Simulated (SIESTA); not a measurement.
## LiF: 7 runs along one coordinate

System: LiF (Fm-3m, 2 atoms in the cell).
Method: Kohn-Sham DFT of a periodic cell, PBE, PseudoDojo 0.4 standard, converted to PSML, no spin polarisation (SIESTA 5.4.2).

The 7 runs differ only in the geometry, by an even scaling of the cell at fixed fractional positions. The structure derives from an entry of the Crystallography Open Database.

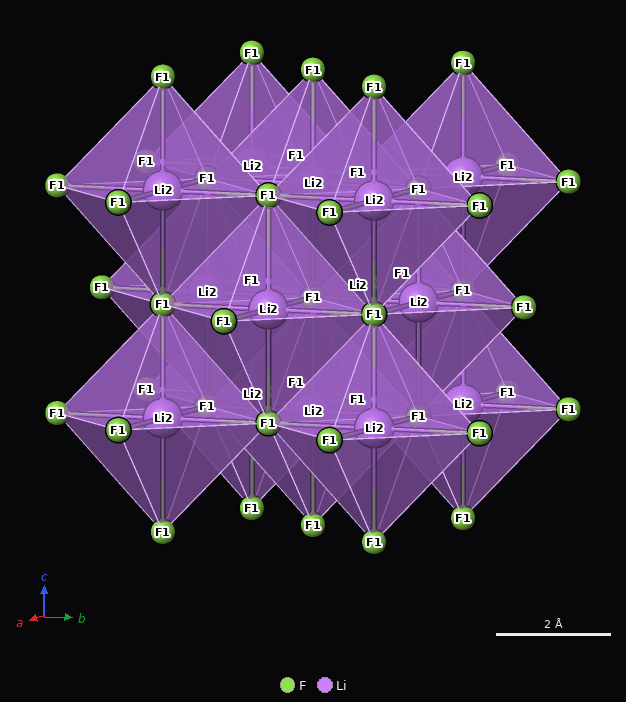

Figure 1. The structure of run 4 (polyhedral view of the cell 4 times as large as that of the calculation, set on its symmetry axes, seen slightly off an axis; polyhedra are completed across the faces of the cell; atoms are numbered from 1 in the order of the input). An atom can appear more than once, as a periodic image.

**The input of run 4**
```
SystemName                      Griceite
SystemLabel                     LiF
NumberOfSpecies                 2
NumberOfAtoms                   2
%block ChemicalSpeciesLabel
  1   9 F
  2   3 Li
%endblock ChemicalSpeciesLabel
%include structure.fdf

%block kgrid.MonkhorstPack
   11   0   0  0.0
    0  11   0  0.0
    0   0  11  0.0
%endblock kgrid.MonkhorstPack
XC.Functional                   GGA
XC.Authors                      PBE
PAO.BasisSize                   DZP
PAO.EnergyShift                 0.003 Ry
Mesh.Cutoff                     800 Ry
OccupationFunction              FD
ElectronicTemperature           0.05 eV
MaxSCFIterations                120
SCF.MustConverge                false
SCF.Mixer.Method                Pulay
SCF.Mixer.Weight                0.25
SCF.Mixer.History               8
SCF.DM.Tolerance                5.0e-05
SCF.H.Tolerance                 1.0e-03 eV
WriteForces                     true
Charge.Mulliken                 end
Charge.Hirshfeld                end
Charge.Voronoi                  end
SaveRho                         true
SaveElectrostaticPotential      true
%block PAO.PolarizationScheme
  Li non-perturbative
%endblock PAO.PolarizationScheme
%block PAO.Basis
  Li 3
  n=1 0 2
    2.782 0.000
  n=2 0 2
    9.500 0.000
  n=2 1 1
    9.500
%endblock PAO.Basis
```

**File structure.fdf of run 4**
```
LatticeConstant                 1.0 Ang
%block LatticeVectors
     0.0000000000     2.0140000000     2.0140000000
     2.0140000000     0.0000000000     2.0140000000
     2.0140000000     2.0140000000     0.0000000000
%endblock LatticeVectors
AtomicCoordinatesFormat         Fractional
%block AtomicCoordinatesAndAtomicSpecies
     0.5000000000     0.5000000000     0.5000000000  1  F
     0.0000000000     0.0000000000     0.0000000000  2  Li
%endblock AtomicCoordinatesAndAtomicSpecies
```

Command:
```bash
siesta < LiF.fdf > LiF.out 2>&1
```

Run 6 has the same physical settings and fractional positions; its lattice vectors (Å) are:
```
   0.000000    2.040503    2.040503
   2.040503    0.000000    2.040503
   2.040503    2.040503    0.000000
```

**Results, with one run withheld**

| run | volume per atom (Å³) | free energy per atom, from the lowest run given (meV) | pressure (GPa) | gap on the mesh (eV) |
| --- | --- | --- | --- | --- |
| 1 | 7.679 | 17.38 | 7.96 | 9.59 |
| 2 | 7.842 | 10.34 | 5.89 | 9.39 |
| 3 | 8.006 | 5.29 | 4.13 | 9.20 |
| 4 | 8.169 | 1.88 | 2.61 | 9.02 |
| 5 | 8.333 | 0.00 | 1.14 | 8.85 |
| 6 | 8.496 | ? | ? | ? |
| 7 | 8.659 | 0.49 | −1.54 | 8.53 |

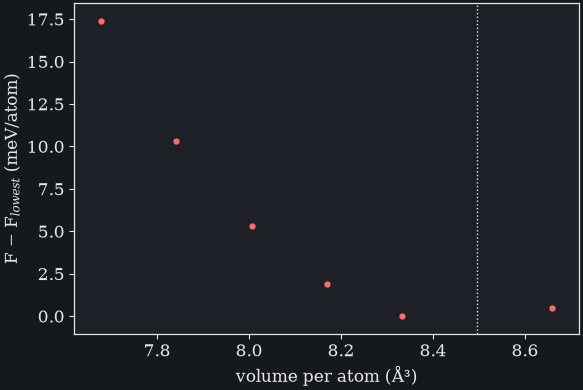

Figure 2. Free energy per atom of the runs given; the dotted line marks run 6.

What should run 6 give?

A cubic polynomial in V^(−2/3) (the Birch–Murnaghan form), fitted to the 6 runs given, misses them by at most 0.04 meV per atom. With x = V^(−2/3) − 0.24785 Å⁻², it reads F = 3.0163 + 967.19 x + 68028 x² − 23661 x³ (meV per atom). At run 6 it gives −0.39 meV per atom, and the run itself gives −0.36. The slope of the fit gives a pressure −dF/dV of −0.25 GPa there, and the run prints −0.13 GPa. The two needn't agree exactly: the fit is approximate, and the printed stress carries an error of its own. The fit has its minimum at 8.465 Å³ per atom, where V d²F/dV² gives 66.8 GPa: the bulk modulus at this level, since symmetry fixes the shape and the positions. The gap on the mesh goes, without turning, from 9.59 eV in run 1 to 8.53 eV in run 7; run 6 has 8.69 eV. These are gaps of this functional on this mesh, which can miss the band edges; they aren't the measured gap.

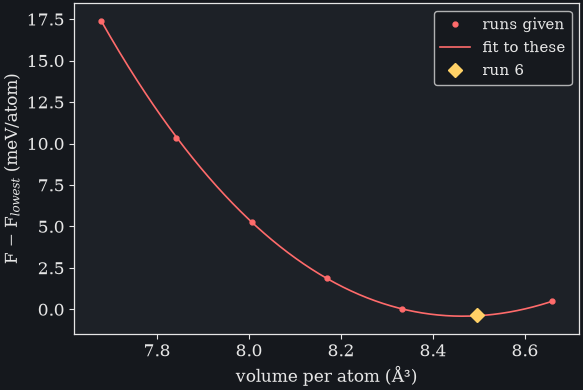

Figure 3. The fit and the withheld run.

**Some lines of the output (run 6)**
```
[...]
outcell: Cell volume (Ang**3)        :     16.9919
stepf: Fermi-Dirac step function
siesta: Etot    =      -869.980270
siesta: FreeEng =      -869.980270
        iscf     Eharris(eV)        E_KS(eV)     FreeEng(eV)     dDmax    Ef(eV) dHmax(eV)
siesta: E_KS(eV) =             -870.3381
siesta: E_KS - E_eggbox =      -870.3381
siesta: Etot    =      -870.338143
siesta: FreeEng =      -870.338143
siesta:         Fermi =     -11.575608
siesta: Cell volume =         16.991892 Ang**3
    Orbital volume contribution        =           1.830874 eV
```

Notes: Points of doubt noted for this run: mulliken charges of long orbitals. With a small basis of atomic orbitals these values can differ much from converged plane-wave results.

Cost: 7 timed runs behind this (PBE single point; inputs of 2 atoms) needed 29 to 40 s of wall time each (median 33 s), on one thread of Intel Xeon 6975P-C (Granite Rapids). The hosts were shared with other jobs, which can slow a run.
